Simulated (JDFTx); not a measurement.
# Geometry relaxation of VO2 (part 3 of 4)

Continued. System: VO2 (P4₂/mnm, 6 atoms in the cell). Method: Kohn-Sham DFT of a periodic cell, PBE with D3(BJ), PseudoDojo-SR-PBE-0.5-standard, spin-polarised (JDFTx 1.7.0 (patched build)); cutoff 1142.88 eV, 2×2×4 k-mesh, fermi-dirac of 0.05 eV, collinear spins. The structure derives from a Materials Project entry. The settings are looser than a standard set-up, so the numbers are not reference values.

Geometry of the input (Å; fractional positions):
```
4.5072  0.0000  0.0000
0.0000  4.5072  0.0000
0.0000  0.0000  3.0444
V  0.5000  0.5000  0.5000
V  0.0000  0.0000  0.0000
O  0.2004  0.7996  0.5000
O  0.7996  0.2004  0.5000
O  0.7004  0.7004  0.0000
O  0.2996  0.2996  0.0000
```

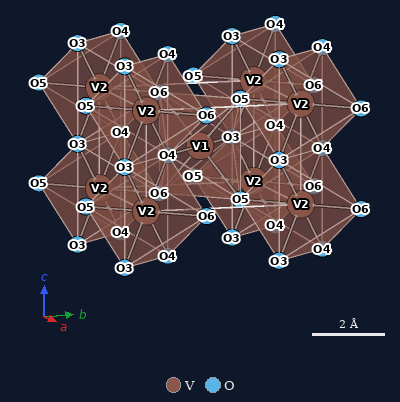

The geometry at step 4 of the log (polyhedral view of the cell of the calculation, seen slightly off an axis; polyhedra are completed across the faces of the cell; atoms are numbered from 1 in the order of the input).

### Log, continued
```
-------- Electronic minimization -----------
Will mix electronic density at each iteration.
	FillingsUpdate:  mu: +0.413945142  nElectrons: 50.000000  magneticMoment: [ Abs: 2.58732  Tot: +2.00830 ]
	FillingsUpdate:  mu: +0.410377562  nElectrons: 50.000000  magneticMoment: [ Abs: 2.57729  Tot: +1.99971 ]
SCF: Cycle:  0   F: -207.303558343514823   dF: +5.650e-05   |Residual|: 6.762e-03   |deigs|: 3.827e-06
	FillingsUpdate:  mu: +0.411418390  nElectrons: 50.000000  magneticMoment: [ Abs: 2.58727  Tot: +1.99971 ]
SCF: Cycle:  1   F: -207.303557429396704   dF: +9.141e-07   |Residual|: 6.698e-03   |deigs|: 1.110e-03
	FillingsUpdate:  mu: +0.410868207  nElectrons: 50.000000  magneticMoment: [ Abs: 2.58394  Tot: +1.99972 ]
[... 5 further cycles ...]
SCF: Cycle:  7   F: -207.303636364615585   dF: -8.112e-10   |Residual|: 1.039e-05   |deigs|: 2.881e-07
	FillingsUpdate:  mu: +0.410871891  nElectrons: 50.000000  magneticMoment: [ Abs: 2.58478  Tot: +1.99973 ]
SCF: Cycle:  8   F: -207.303636364916258   dF: -3.007e-10   |Residual|: 2.646e-06   |deigs|: 9.080e-07
SCF: Converged (|Delta E|<1.000000e-09 for 2 iters).

Setting wave functions to eigenvectors of Hamiltonian

Computing DFT-D3 correction:
# coordination-number V 9.663 9.663
# coordination-number O 3.055 3.055 3.055 3.055
# diagonal-C6 V 269.33 269.33
# diagonal-C6 O 10.37 10.37 10.37 10.37
EvdW_6 =   -0.032649
EvdW_8 =   -0.020774
# Lattice vectors:
R =
[      8.57302            0            0  ]
[            0      8.57302            0  ]
[            0            0      5.36929  ]
unit cell volume = 394.624

# Strain tensor in Cartesian coordinates:
[   0.00653245            0            0  ]
[            0   0.00653245            0  ]
[            0            0   -0.0667267  ]

# Stress tensor in Cartesian coordinates [Eh/a0^3]:
[  6.63838e-06            0            0  ]
[            0  6.63838e-06            0  ]
[            0            0  1.55216e-05  ]

# Ionic positions in lattice coordinates:
ion V   0.500000000000000   0.500000000000000   0.500000000000000 1
ion V   0.000000000000000   0.000000000000000   0.000000000000000 1
ion O   0.201583109090821   0.798416890909179   0.500000000000000 1
ion O   0.798416890909179   0.201583109090821   0.500000000000000 1
ion O   0.701583109090821   0.701583109090821   0.000000000000000 1
ion O   0.298416890909179   0.298416890909179   0.000000000000000 1

# Forces in Cartesian coordinates:
force V   0.000000000000000  -0.000000000000000  -0.000000000000000 1
force V  -0.000000000000000  -0.000000000000000  -0.000000000000000 1
force O  -0.000236272437702   0.000236272437702   0.000000000000000 1
force O   0.000236272437702  -0.000236272437702   0.000000000000000 1
force O  -0.000236272437702  -0.000236272437702  -0.000000000000000 1
force O   0.000236272437702   0.000236272437702  -0.000000000000000 1

# Energy components:
   Eewald =     -148.9352882706263586
       EH =       51.2485174841087314
     Eloc =     -172.4909097948443844
      Enl =       -8.5234262195537784
     EvdW =       -0.0534229625169786
      Exc =      -39.5463725368170813
 Exc_core =        6.7223694145050619
       KE =      104.2755373551533182
-------------------------------------
     Etot =     -207.3029955305914598
       TS =        0.0006408343248091
-------------------------------------
        F =     -207.3036363649162581

LatticeMinimize: Iter:   6  F: -207.303636364916258  |grad|_K:  1.168e-03  alpha:  1.000e+00  linmin:  4.152e-01

#--- Lowdin population analysis ---
# oxidation-state V +1.354 +1.354
# magnetic-moments V +1.163 +1.163
# oxidation-state O -0.642 -0.642 -0.642 -0.642
# magnetic-moments O -0.085 -0.085 -0.085 -0.085

Computing DFT-D3 correction:
# coordination-number V 9.668 9.668
# coordination-number O 3.056 3.056 3.056 3.056
# diagonal-C6 V 269.33 269.33
# diagonal-C6 O 10.37 10.37 10.37 10.37
EvdW_6 =   -0.032668
EvdW_8 =   -0.020786

-------- Electronic minimization -----------
Will mix electronic density at each iteration.
	FillingsUpdate:  mu: +0.410871891  nElectrons: 50.000000  magneticMoment: [ Abs: 2.58332  Tot: +1.99860 ]
	FillingsUpdate:  mu: +0.411381189  nElectrons: 50.000000  magneticMoment: [ Abs: 2.58461  Tot: +1.99973 ]
SCF: Cycle:  0   F: -207.303637421203888   dF: -6.185e-07   |Residual|: 9.674e-04   |deigs|: 3.319e-07
	FillingsUpdate:  mu: +0.411248772  nElectrons: 50.000000  magneticMoment: [ Abs: 2.58297  Tot: +1.99973 ]
SCF: Cycle:  1   F: -207.303637574657444   dF: -1.535e-07   |Residual|: 8.747e-04   |deigs|: 1.478e-04
	FillingsUpdate:  mu: +0.411322474  nElectrons: 50.000000  magneticMoment: [ Abs: 2.58339  Tot: +1.99973 ]
[... 2 further cycles ...]
SCF: Cycle:  4   F: -207.303638859137919   dF: -9.692e-10   |Residual|: 1.677e-05   |deigs|: 7.783e-07
	FillingsUpdate:  mu: +0.411320360  nElectrons: 50.000000  magneticMoment: [ Abs: 2.58320  Tot: +1.99973 ]
SCF: Cycle:  5   F: -207.303638859489951   dF: -3.520e-10   |Residual|: 8.562e-06   |deigs|: 4.007e-07
SCF: Converged (|Delta E|<1.000000e-09 for 2 iters).

Setting wave functions to eigenvectors of Hamiltonian

Computing DFT-D3 correction:
# coordination-number V 9.668 9.668
# coordination-number O 3.056 3.056 3.056 3.056
# diagonal-C6 V 269.33 269.33
# diagonal-C6 O 10.37 10.37 10.37 10.37
EvdW_6 =   -0.032668
EvdW_8 =   -0.020786
# Lattice vectors:
R =
[      8.57152            0            0  ]
[            0      8.57152            0  ]
[            0            0      5.36813  ]
unit cell volume = 394.402

# Strain tensor in Cartesian coordinates:
[   0.00635633            0            0  ]
[            0   0.00635633            0  ]
[            0            0    -0.066927  ]

# Stress tensor in Cartesian coordinates [Eh/a0^3]:
[  1.37859e-06            0            0  ]
[            0  1.37859e-06            0  ]
[            0            0  8.35422e-06  ]

# Ionic positions in lattice coordinates:
ion V   0.500000000000000   0.500000000000000   0.500000000000000 1
ion V   0.000000000000000   0.000000000000000   0.000000000000000 1
ion O   0.201482195726203   0.798517804273796   0.500000000000000 1
ion O   0.798517804273796   0.201482195726203   0.500000000000000 1
ion O   0.701482195726204   0.701482195726204   0.000000000000000 1
ion O   0.298517804273797   0.298517804273797   0.000000000000000 1

# Forces in Cartesian coordinates:
force V  -0.000000000000000   0.000000000000000   0.000000000000000 1
force V   0.000000000000000   0.000000000000000   0.000000000000000 1
force O  -0.000034005420910   0.000034005420910  -0.000000000000000 1
force O   0.000034005420910  -0.000034005420910  -0.000000000000000 1
force O  -0.000034005420910  -0.000034005420910   0.000000000000000 1
force O   0.000034005420910   0.000034005420910   0.000000000000000 1

# Energy components:
   Eewald =     -148.9565876524891053
       EH =       51.2429600405485033
     Eloc =     -172.4669746882019581
      Enl =       -8.5241111626376806
     EvdW =       -0.0534538984687056
      Exc =      -39.5478250531345026
 Exc_core =        6.7223693922485452
       KE =      104.2806276931521694
-------------------------------------
     Etot =     -207.3029953289827745
       TS =        0.0006435305071702
-------------------------------------
        F =     -207.3036388594899506

LatticeMinimize: Iter:   7  F: -207.303638859489951  |grad|_K:  4.628e-04  alpha:  1.000e+00  linmin: -1.356e-01

#--- Lowdin population analysis ---
# oxidation-state V +1.354 +1.354
# magnetic-moments V +1.162 +1.162
# oxidation-state O -0.642 -0.642 -0.642 -0.642
# magnetic-moments O -0.085 -0.085 -0.085 -0.085

Computing DFT-D3 correction:
# coordination-number V 9.670 9.670
# coordination-number O 3.056 3.056 3.056 3.056
# diagonal-C6 V 269.33 269.33
# diagonal-C6 O 10.37 10.37 10.37 10.37
EvdW_6 =   -0.032678
EvdW_8 =   -0.020793

-------- Electronic minimization -----------
Will mix electronic density at each iteration.
	FillingsUpdate:  mu: +0.411320360  nElectrons: 50.000000  magneticMoment: [ Abs: 2.58243  Tot: +1.99913 ]
	FillingsUpdate:  mu: +0.411556868  nElectrons: 50.000000  magneticMoment: [ Abs: 2.58312  Tot: +1.99973 ]
SCF: Cycle:  0   F: -207.303639213295355   dF: +7.434e-08   |Residual|: 3.870e-04   |deigs|: 2.344e-08
	FillingsUpdate:  mu: +0.411503983  nElectrons: 50.000000  magneticMoment: [ Abs: 2.58240  Tot: +1.99972 ]
SCF: Cycle:  1   F: -207.303639230492450   dF: -1.720e-08   |Residual|: 3.435e-04   |deigs|: 6.012e-05
	FillingsUpdate:  mu: +0.411535478  nElectrons: 50.000000  magneticMoment: [ Abs: 2.58255  Tot: +1.99972 ]
[... 2 further cycles ...]
SCF: Cycle:  4   F: -207.303639447639853   dF: -1.495e-10   |Residual|: 5.467e-06   |deigs|: 4.086e-07
	FillingsUpdate:  mu: +0.411537548  nElectrons: 50.000000  magneticMoment: [ Abs: 2.58243  Tot: +1.99972 ]
SCF: Cycle:  5   F: -207.303639447696327   dF: -5.647e-11   |Residual|: 3.030e-06   |deigs|: 1.111e-07
SCF: Converged (|Delta E|<1.000000e-09 for 2 iters).

Setting wave functions to eigenvectors of Hamiltonian

Computing DFT-D3 correction:
# coordination-number V 9.670 9.670
# coordination-number O 3.056 3.056 3.056 3.056
# diagonal-C6 V 269.33 269.33
# diagonal-C6 O 10.37 10.37 10.37 10.37
EvdW_6 =   -0.032678
EvdW_8 =   -0.020793
# Lattice vectors:
R =
[      8.57126            0            0  ]
[            0      8.57126            0  ]
[            0            0      5.36686  ]
unit cell volume = 394.285

# Strain tensor in Cartesian coordinates:
[   0.00632645            0            0  ]
[            0   0.00632645            0  ]
[            0            0   -0.0671486  ]

# Stress tensor in Cartesian coordinates [Eh/a0^3]:
[ -5.93075e-07            0            0  ]
[            0 -5.93075e-07            0  ]
[            0            0  3.80705e-06  ]

# Ionic positions in lattice coordinates:
ion V   0.500000000000000   0.500000000000000   0.500000000000000 1
ion V   0.000000000000000   0.000000000000000   0.000000000000000 1
ion O   0.201470749021595   0.798529250978405   0.500000000000000 1
ion O   0.798529250978405   0.201470749021595   0.500000000000000 1
ion O   0.701470749021595   0.701470749021595   0.000000000000000 1
ion O   0.298529250978405   0.298529250978405   0.000000000000000 1

# Forces in Cartesian coordinates:
force V   0.000000000000000   0.000000000000000   0.000000000000000 1
force V  -0.000000000000000   0.000000000000000  -0.000000000000000 1
force O   0.000012628933688  -0.000012628933688   0.000000000000000 1
force O  -0.000012628933688   0.000012628933688   0.000000000000000 1
force O   0.000012628933688   0.000012628933688  -0.000000000000000 1
force O  -0.000012628933688  -0.000012628933688   0.000000000000000 1

# Energy components:
   Eewald =     -148.9676632372855636
       EH =       51.2398816195565345
     Eloc =     -172.4542375602466109
      Enl =       -8.5244088614772586
     EvdW =       -0.0534702839272558
      Exc =      -39.5485303329338365
 Exc_core =        6.7223693877074888
       KE =      104.2830640017158004
-------------------------------------
     Etot =     -207.3029952668906617
       TS =        0.0006441808056681
-------------------------------------
        F =     -207.3036394476963267

LatticeMinimize: Iter:   8  F: -207.303639447696327  |grad|_K:  2.088e-04  alpha:  1.000e+00  linmin: -5.885e-01

#--- Lowdin population analysis ---
# oxidation-state V +1.354 +1.354
# magnetic-moments V +1.162 +1.162
# oxidation-state O -0.642 -0.642 -0.642 -0.642
# magnetic-moments O -0.085 -0.085 -0.085 -0.085

Computing DFT-D3 correction:
# coordination-number V 9.671 9.671
# coordination-number O 3.056 3.056 3.056 3.056
# diagonal-C6 V 269.33 269.33
# diagonal-C6 O 10.37 10.37 10.37 10.37
EvdW_6 =   -0.032682
EvdW_8 =   -0.020795

-------- Electronic minimization -----------
Will mix electronic density at each iteration.
	FillingsUpdate:  mu: +0.411537548  nElectrons: 50.000000  magneticMoment: [ Abs: 2.58211  Tot: +1.99948 ]
	FillingsUpdate:  mu: +0.411625020  nElectrons: 50.000000  magneticMoment: [ Abs: 2.58239  Tot: +1.99972 ]
SCF: Cycle:  0   F: -207.303639607941022   dF: -3.919e-08   |Residual|: 1.451e-04   |deigs|: 8.700e-09
	FillingsUpdate:  mu: +0.411611438  nElectrons: 50.000000  magneticMoment: [ Abs: 2.58212  Tot: +1.99971 ]
SCF: Cycle:  1   F: -207.303639614744355   dF: -6.803e-09   |Residual|: 9.850e-05   |deigs|: 1.725e-05
	FillingsUpdate:  mu: +0.411622379  nElectrons: 50.000000  magneticMoment: [ Abs: 2.58215  Tot: +1.99971 ]
[... 2 further cycles ...]
SCF: Cycle:  4   F: -207.303639633508737   dF: -6.114e-11   |Residual|: 4.762e-06   |deigs|: 3.793e-07
	FillingsUpdate:  mu: +0.411623021  nElectrons: 50.000000  magneticMoment: [ Abs: 2.58208  Tot: +1.99971 ]
SCF: Cycle:  5   F: -207.303639633531276   dF: -2.254e-11   |Residual|: 1.583e-06   |deigs|: 9.077e-08
SCF: Converged (|Delta E|<1.000000e-09 for 2 iters).

Setting wave functions to eigenvectors of Hamiltonian

Computing DFT-D3 correction:
# coordination-number V 9.671 9.671
# coordination-number O 3.056 3.056 3.056 3.056
# diagonal-C6 V 269.33 269.33
# diagonal-C6 O 10.37 10.37 10.37 10.37
EvdW_6 =   -0.032682
EvdW_8 =   -0.020795
# Lattice vectors:
R =
[      8.57144            0            0  ]
[            0      8.57144            0  ]
[            0            0      5.36599  ]
unit cell volume = 394.237

# Strain tensor in Cartesian coordinates:
[   0.00634749            0            0  ]
[            0   0.00634749            0  ]
[            0            0   -0.0673002  ]

# Stress tensor in Cartesian coordinates [Eh/a0^3]:
[ -1.04709e-06            0            0  ]
[            0 -1.04709e-06            0  ]
[            0            0  1.40015e-06  ]

# Ionic positions in lattice coordinates:
ion V   0.500000000000000   0.500000000000000   0.500000000000000 1
ion V   0.000000000000000   0.000000000000000   0.000000000000000 1
ion O   0.201475460441595   0.798524539558405   0.500000000000000 1
ion O   0.798524539558405   0.201475460441595   0.500000000000000 1
ion O   0.701475460441595   0.701475460441595   0.000000000000000 1
ion O   0.298524539558405   0.298524539558405   0.000000000000000 1

# Forces in Cartesian coordinates:
force V  -0.000000000000000   0.000000000000000   0.000000000000000 1
force V  -0.000000000000000   0.000000000000000  -0.000000000000000 1
force O   0.000016568332642  -0.000016568332642  -0.000000000000000 1
force O  -0.000016568332642   0.000016568332642  -0.000000000000000 1
force O   0.000016568332642   0.000016568332642   0.000000000000000 1
force O  -0.000016568332643  -0.000016568332642  -0.000000000000000 1

# Energy components:
   Eewald =     -148.9713288153819803
       EH =       51.2393437855848788
     Eloc =     -172.4506178759531849
      Enl =       -8.5245177716850247
     EvdW =       -0.0534769734591418
      Exc =      -39.5488165364307633
 Exc_core =        6.7223693863930949
       KE =      104.2840495878378846
-------------------------------------
     Etot =     -207.3029952130942206
       TS =        0.0006444204370655
-------------------------------------
        F =     -207.3036396335312759

LatticeMinimize: Iter:   9  F: -207.303639633531276  |grad|_K:  1.173e-04  alpha:  1.000e+00  linmin: -6.950e-01
LatticeMinimize: Converged (|Delta F|<1.000000e-06 for 2 iters).

#--- Lowdin population analysis ---
# oxidation-state V +1.354 +1.354
# magnetic-moments V +1.162 +1.162
# oxidation-state O -0.642 -0.642 -0.642 -0.642
# magnetic-moments O -0.085 -0.085 -0.085 -0.085

Dumping 'run.eigStats' ...
	eMin: -2.015955 at state 0 ( [ +0.000000 +0.000000 +0.000000 ] spin 1 )
	HOMO: +0.409205 at state 7 ( [ +0.500000 +0.500000 +0.250000 ] spin 1 )
	mu  : +0.411623
	LUMO: +0.416028 at state 1 ( [ +0.000000 +0.000000 +0.250000 ] spin 1 )
	eMax: +0.887833 at state 10 ( [ +0.000000 +0.000000 +0.250000 ] spin -1 )
	HOMO-LUMO gap: +0.006824
	Optical gap  : +0.008640 at state 7 ( [ +0.500000 +0.500000 +0.250000 ] spin 1 )
Done!
```

### Trajectory as extended XYZ (Å, eV, eV/Å), 10 frames, from step=0 to step=9
```
6
Lattice="4.5072 0.0000 0.0000 0.0000 4.5072 0.0000 0.0000 0.0000 3.0445" Properties=species:S:1:pos:R:3:forces:R:3 step=0 energy=-5640.67380
V     2.2536    2.2536    1.5222    0.0000   0.0000   0.0000
V     0.0000    0.0000    0.0000    0.0000   0.0000   0.0000
O     0.9031    3.6041    1.5222   -0.1131   0.1131   0.0000
O     3.6041    0.9031    1.5222    0.1131  -0.1131   0.0000
O     3.1567    3.1567    0.0000   -0.1131  -0.1131   0.0000
O     1.3505    1.3505    0.0000    0.1131   0.1131   0.0000
6
Lattice="4.4989 0.0000 0.0000 0.0000 4.4989 0.0000 0.0000 0.0000 3.0253" Properties=species:S:1:pos:R:3:forces:R:3 step=1 energy=-5640.74110
V     2.2495    2.2495    1.5127    0.0000   0.0000   0.0000
V     0.0000    0.0000    0.0000    0.0000   0.0000   0.0000
O     0.9002    3.5987    1.5127   -0.0899   0.0899   0.0000
O     3.5987    0.9002    1.5127    0.0899  -0.0899   0.0000
O     3.1497    3.1497    0.0000   -0.0899  -0.0899   0.0000
O     1.3492    1.3492    0.0000    0.0899   0.0899   0.0000
6
Lattice="4.4629 0.0000 0.0000 0.0000 4.4629 0.0000 0.0000 0.0000 2.9151" Properties=species:S:1:pos:R:3:forces:R:3 step=2 energy=-5640.95036
V     2.2314    2.2314    1.4575    0.0000   0.0000   0.0000
V     0.0000    0.0000    0.0000    0.0000   0.0000   0.0000
O     0.8874    3.5755    1.4575    0.1596  -0.1596   0.0000
O     3.5755    0.8874    1.4575   -0.1596   0.1596   0.0000
O     3.1188    3.1188    0.0000    0.1596   0.1596   0.0000
O     1.3441    1.3441    0.0000   -0.1596  -0.1596   0.0000
6
Lattice="4.4904 0.0000 0.0000 0.0000 4.4904 0.0000 0.0000 0.0000 2.8830" Properties=species:S:1:pos:R:3:forces:R:3 step=3 energy=-5640.99579
V     2.2452    2.2452    1.4415    0.0000   0.0000   0.0000
V     0.0000    0.0000    0.0000    0.0000   0.0000   0.0000
O     0.9017    3.5887    1.4415    0.0186  -0.0186   0.0000
O     3.5887    0.9017    1.4415   -0.0186   0.0186   0.0000
O     3.1469    3.1469    0.0000    0.0186   0.0186   0.0000
O     1.3435    1.3435    0.0000   -0.0186  -0.0186   0.0000
6
Lattice="4.5264 0.0000 0.0000 0.0000 4.5264 0.0000 0.0000 0.0000 2.8556" Properties=species:S:1:pos:R:3:forces:R:3 step=4 energy=-5641.01692
V     2.2632    2.2632    1.4278    0.0000   0.0000   0.0000
V     0.0000    0.0000    0.0000    0.0000   0.0000   0.0000
O     0.9100    3.6165    1.4278    0.0205  -0.0205   0.0000
O     3.6165    0.9100    1.4278   -0.0205   0.0205   0.0000
O     3.1732    3.1732    0.0000    0.0205   0.0205   0.0000
O     1.3532    1.3532    0.0000   -0.0205  -0.0205   0.0000
6
Lattice="4.5289 0.0000 0.0000 0.0000 4.5289 0.0000 0.0000 0.0000 2.8388" Properties=species:S:1:pos:R:3:forces:R:3 step=5 energy=-5641.01878
V     2.2645    2.2645    1.4194    0.0000   0.0000   0.0000
V     0.0000    0.0000    0.0000    0.0000   0.0000   0.0000
O     0.9119    3.6170    1.4194    0.0184  -0.0184   0.0000
O     3.6170    0.9119    1.4194   -0.0184   0.0184   0.0000
O     3.1764    3.1764    0.0000    0.0184   0.0184   0.0000
O     1.3525    1.3525    0.0000   -0.0184  -0.0184   0.0000
6
Lattice="4.5366 0.0000 0.0000 0.0000 4.5366 0.0000 0.0000 0.0000 2.8413" Properties=species:S:1:pos:R:3:forces:R:3 step=6 energy=-5641.01932
V     2.2683    2.2683    1.4207    0.0000   0.0000   0.0000
V     0.0000    0.0000    0.0000    0.0000   0.0000   0.0000
O     0.9145    3.6221    1.4207   -0.0121   0.0121   0.0000
O     3.6221    0.9145    1.4207    0.0121  -0.0121   0.0000
O     3.1828    3.1828    0.0000   -0.0121  -0.0121   0.0000
O     1.3538    1.3538    0.0000    0.0121   0.0121   0.0000
6
Lattice="4.5359 0.0000 0.0000 0.0000 4.5359 0.0000 0.0000 0.0000 2.8407" Properties=species:S:1:pos:R:3:forces:R:3 step=7 energy=-5641.01939
V     2.2679    2.2679    1.4203    0.0000   0.0000   0.0000
V     0.0000    0.0000    0.0000    0.0000   0.0000   0.0000
O     0.9139    3.6220    1.4203   -0.0017   0.0017   0.0000
O     3.6220    0.9139    1.4203    0.0017  -0.0017   0.0000
O     3.1818    3.1818    0.0000   -0.0017  -0.0017   0.0000
O     1.3540    1.3540    0.0000    0.0017   0.0017   0.0000
6
Lattice="4.5357 0.0000 0.0000 0.0000 4.5357 0.0000 0.0000 0.0000 2.8400" Properties=species:S:1:pos:R:3:forces:R:3 step=8 energy=-5641.01940
V     2.2679    2.2679    1.4200    0.0000   0.0000   0.0000
V     0.0000    0.0000    0.0000    0.0000   0.0000   0.0000
O     0.9138    3.6219    1.4200    0.0006  -0.0006   0.0000
O     3.6219    0.9138    1.4200   -0.0006   0.0006   0.0000
O     3.1817    3.1817    0.0000    0.0006   0.0006   0.0000
O     1.3540    1.3540    0.0000   -0.0006  -0.0006   0.0000
```

Timing: the PBE+D3(BJ) cell relaxation behind this (6 atoms in its input) took 5.9 min of wall time on one thread of AMD EPYC 9R45 (Zen 5). The command was `jdftx -c 1 -i VO2.in -o VO2.out`. The host was shared, so the time is rough.
